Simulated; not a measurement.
System: interstitial (added C) in AlGaP₂.

Starting cell:
```
CELL_PARAMETERS angstrom
3.89610 0.00000 0.00000
0.00000 3.89610 0.00000
0.00000 0.00000 5.50200
ATOMIC_POSITIONS crystal
Al 0.50000 0.50000 0.50000
Ga 0.00000 0.00000 0.00000
P 0.00000 0.50000 0.25120
P 0.50000 0.00000 0.74880
```

Computed with an electronic-structure code: charge states of a point defect in a periodic supercell, each relaxed, energies over the elements' standard states with the Fermi level at the host's valence band top, point-charge and potential alignment terms added, no band filling term, levels over that top; plane waves with PAW datasets; energies extrapolated to zero smearing. Level: PBE, allowed.

host atoms in supercell 32; wave cutoff 420 eV; k mesh 2×2×2; occupations Gaussian; smearing width 0.01 eV; k shift (0.5, 0.5, 0.5) (mesh steps); start displacement 0.06 Å; defect kind interstitial; added element C; defect place (0, 0.5, 0.75) (fraction of the host cell vector); host gap 1.632 eV; static dielectric xx yy zz (11.58, 11.58, 11.63).

What does the calculation give for the formation energy of each charge state against the Fermi level?

The stable charge changes at 0.85 eV (+1/0) above the valence band top. Of the charges run, the lowest is +1 at the valence band top, +1 at mid-gap and 0 at the conduction band bottom, 1.63 eV higher. With the Fermi level at mid-gap the formation energy is 4.6 eV against the elements' standard states.

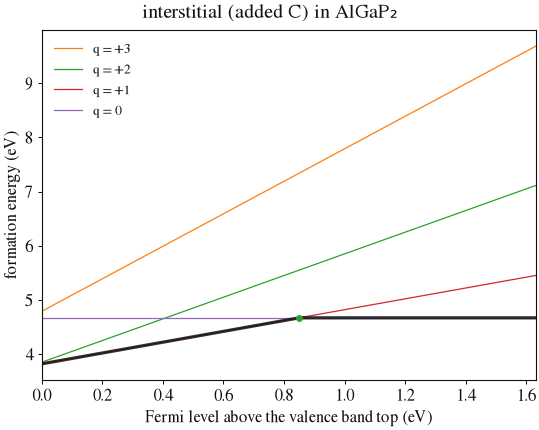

The thick line follows the lowest charge state; the axis spans the host's computed gap.

Keep in mind: a crossing between the sampled k points may be missed; charged cell in a neutralising background; coarse k mesh; fractional moment from partly filled bands; narrow smearing for a metal; random start near the defect, other minima possible; small supercell.

Wall time of the runs: PBE single point (32 atoms), 7.1 s on 4 threads of Arm Neoverse V2; PBE relaxation (4 runs, 33 atoms), 1.9 to 11 min each on 4 threads of Intel Xeon Platinum 8259CL (Skylake/Cascade Lake). Launch command of the longest: `dft run input.yaml --threads 4 --pin off --max-ram 10240MiB --backend cpu --events-out ev --progress --plain --runs-dir out`. This isn't a like-for-like benchmark. The machines were shared, so the times are rough. The program was a development build.
